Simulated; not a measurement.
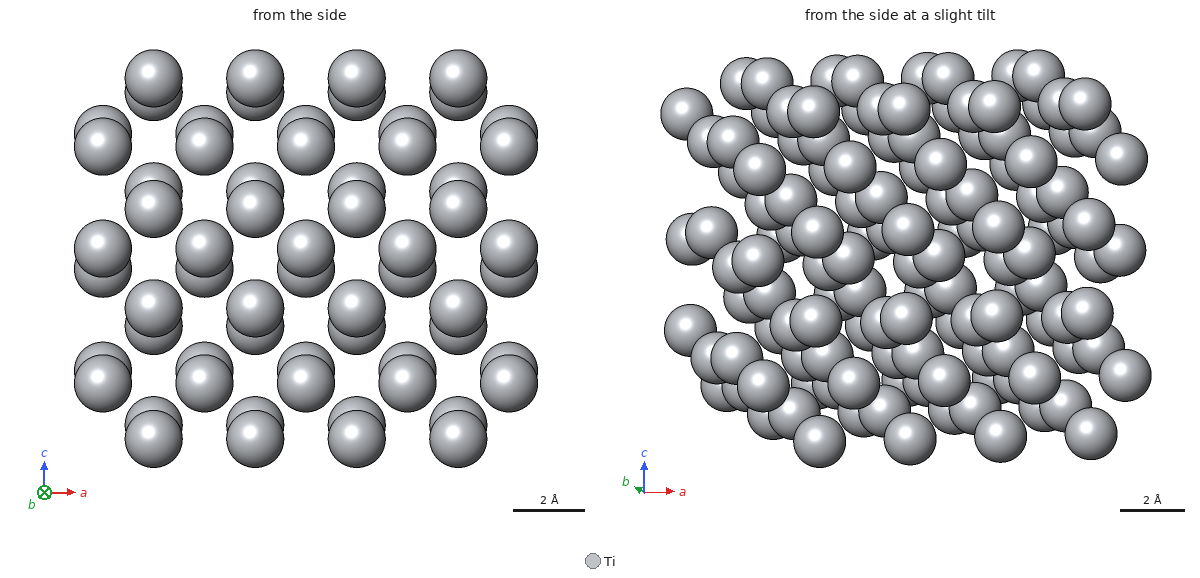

A spheres-only picture of a periodic slab, seen from the side and from the side at a slight tilt. The surface normal points up in side views; the vacuum is left out. 4×2 cells are drawn in the plane, with atoms at the edges repeated.

The cell holds 14 Ti. The slab was cut from bulk Ti (P6_3/mmc).

How thick is it?

Answer. About 10 Å from the lowest to the highest atom.

What is the orientation of the surface?

Answer. (1 0 2).

Method used: DFT PBEsol, scalar-relativistic, plane waves, PAW. It ran with plane waves up to 420 eV, a 12×5×1 k-point mesh, Gaussian smearing of 0.1 eV, no spin polarisation.

State the work functions.

Answer. 3.58 eV on both faces.

The starting point was a structure based on an entry of the Crystallography Open Database, from which, or from its relaxed cell, a slab was cut. The atoms were relaxed in a fixed cell with DFT PBEsol, scalar-relativistic, plane waves, PAW.

The PBEsol relaxation behind this (14 atoms in its input) needed 8.8 min of wall time on 2 threads of Arm Neoverse V2, with a peak memory of 1.4 GiB. The host was shared with other jobs. The program was a development build.
